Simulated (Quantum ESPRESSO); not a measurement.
## Energy of MoW along an even scaling of the cell

System: MoW (Cmmm, 2 atoms in the cell).
Method: Kohn-Sham DFT of a periodic cell, PBEsol, GBRV 1.5 PBEsol, no spin polarisation (Quantum ESPRESSO 7.5).

The 7 runs differ only in the geometry, by an even scaling of the cell at fixed fractional positions. The structure derives from a Materials Project entry.

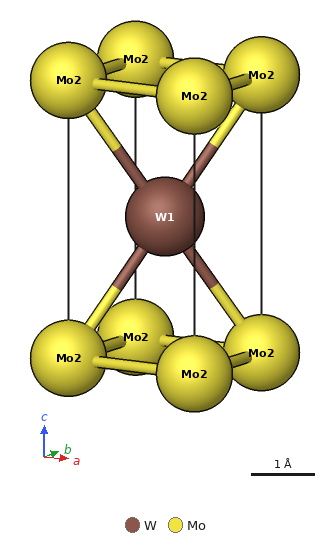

Figure 1. The structure of run 4 (ball-and-stick view of the cell of the calculation, seen slightly off an axis; atoms are numbered from 1 in the order of the input). An atom can appear more than once, as a periodic image.

### Input file of run 4
```
&CONTROL
  calculation = 'scf'
  prefix = 'pwscf'
  outdir = './tmp'
  pseudo_dir = './pseudo'
  tprnfor = .true.
  tstress = .true.
  disk_io = 'low'
/
&SYSTEM
  ibrav = 0
  celldm(1) = 8
  nat = 2
  ntyp = 2
  ecutwfc = 56
  ecutrho = 448
  nbnd = 21
  occupations = 'smearing'
  smearing = 'fd'
  degauss = 0.00367493
/
&ELECTRONS
  conv_thr = 4d-10
  electron_maxstep = 120
  mixing_beta = 0.5
/
ATOMIC_SPECIES
W    183.8400 w_pbesol_v1.2.uspp.F.UPF
Mo    95.9500 mo_pbesol_v1.uspp.F.UPF
CELL_PARAMETERS alat
  0.3730514720449  -0.5277767409398   0.0000000000000
  0.3730514720449   0.5277767409398   0.0000000000000
  0.0000000000000   0.0000000000000   1.0598042459973
ATOMIC_POSITIONS crystal
W      0.5000000000    0.5000000000    0.5000000000
Mo     0.0000000000    0.0000000000    0.0000000000
K_POINTS automatic
10 10 6 0 0 0
```

### File pp_density.in of run 4
```
&INPUTPP
  prefix = 'pwscf'
  outdir = './tmp'
  filplot = 'density.dat'
  plot_num = 0
/
&PLOT
  nfile = 1
  filepp(1) = 'density.dat'
  iflag = 3
  output_format = 6
  fileout = 'density.cube'
/
```

### File pp_potential.in of run 4
```
&INPUTPP
  prefix = 'pwscf'
  outdir = './tmp'
  filplot = 'potential.dat'
  plot_num = 11
/
&PLOT
  nfile = 1
  filepp(1) = 'potential.dat'
  iflag = 3
  output_format = 6
  fileout = 'potential.cube'
/
```

Command:
```bash
OMP_NUM_THREADS=1 mpirun -n 2 pw.x -nk 2 -in pw.in > pw.out
OMP_NUM_THREADS=1 mpirun -n 1 pp.x -in pp_density.in > pp_density.out
OMP_NUM_THREADS=1 mpirun -n 1 pp.x -in pp_potential.in > pp_potential.out
```

Lattice vectors (Å) and fractional positions of run 4:
```
   1.579283   -2.234299    0.000000
   1.579283    2.234299    0.000000
   0.000000    0.000000    4.486594
W   0.500000  0.500000  0.500000
Mo  0.000000  0.000000  0.000000
```

Run 2 has the same physical settings and fractional positions; its lattice vectors (Å) are:
```
   1.557938   -2.204102    0.000000
   1.557938    2.204102    0.000000
   0.000000    0.000000    4.425957
```

### Results, with one run withheld

```csv
run,volume per atom (Å³),"free energy per atom, from the lowest run given (meV)",pressure (GPa)
1,14.881,26.72,13.81
2,15.198,?,?
3,15.515,0.00,0.10
4,15.831,5.62,−5.75
5,16.148,22.22,−11.02
6,16.465,48.69,−15.76
7,16.781,84.02,−20.01
```

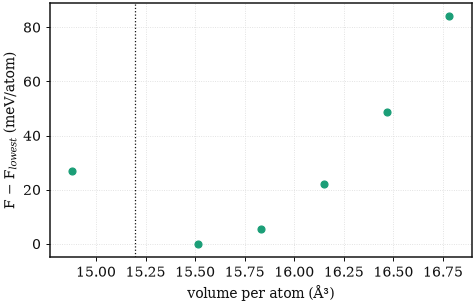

Figure 2. Free energy per atom of the runs given; the dotted line marks run 2.

Estimate the energy of run 2 from the others.

A cubic polynomial in V^(−2/3) (the Birch–Murnaghan form), fitted to the 6 runs given, misses them by at most 0.02 meV per atom. With x = V^(−2/3) − 0.15804 Å⁻², it reads F = 9.0549 − 6773.8 x + 1.2664e+06 x² + 5.5902e+05 x³ (meV per atom). At run 2 it gives 6.58 meV per atom, and the run itself gives 6.59. The slope of the fit gives a pressure −dF/dV of 6.63 GPa there, and the run prints 6.60 GPa. The fit has its minimum at 15.522 Å³ per atom, where V d²F/dV² gives 301 GPa. Cell shape and fractional positions are held, so this is the stiffness under even scaling; the relaxed bulk modulus wasn't computed.

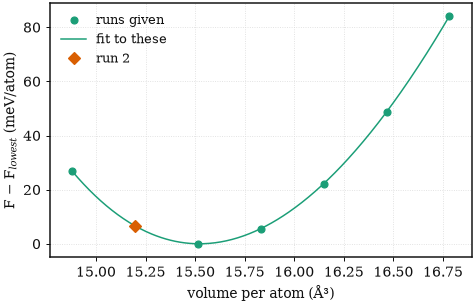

Figure 3. The fit and the withheld run.

### Some lines of the output (run 2)
```
[...]
     number of k points=   124  Fermi-Dirac smearing, width (Ry)=  0.0037
     total energy              =    -298.36194783 Ry
     total energy              =    -298.34718547 Ry
     total energy              =    -298.37741454 Ry
     total energy              =    -298.38608006 Ry
     total energy              =    -298.38613273 Ry
     total energy              =    -298.38613973 Ry
     total energy              =    -298.38613990 Ry
     total energy              =    -298.38613991 Ry
     the Fermi energy is    22.8203 ev
!    total energy              =    -298.38613991 Ry
     The total energy is F=E-TS. E is the sum of the following terms:
     Computing stress (Cartesian axis) and pressure
          total   stress  (Ry/bohr**3)                   (kbar)     P=       65.99
```

Notes on the run: negative rho. Spin–orbit coupling is left out, which matters for W.

Run times: 7 timed runs behind this (PBEsol single point; inputs of 2 atoms) took 27 to 36 s of wall time each (median 33 s), on 2 MPI ranks of Arm Neoverse V2. The hosts were shared with other jobs.
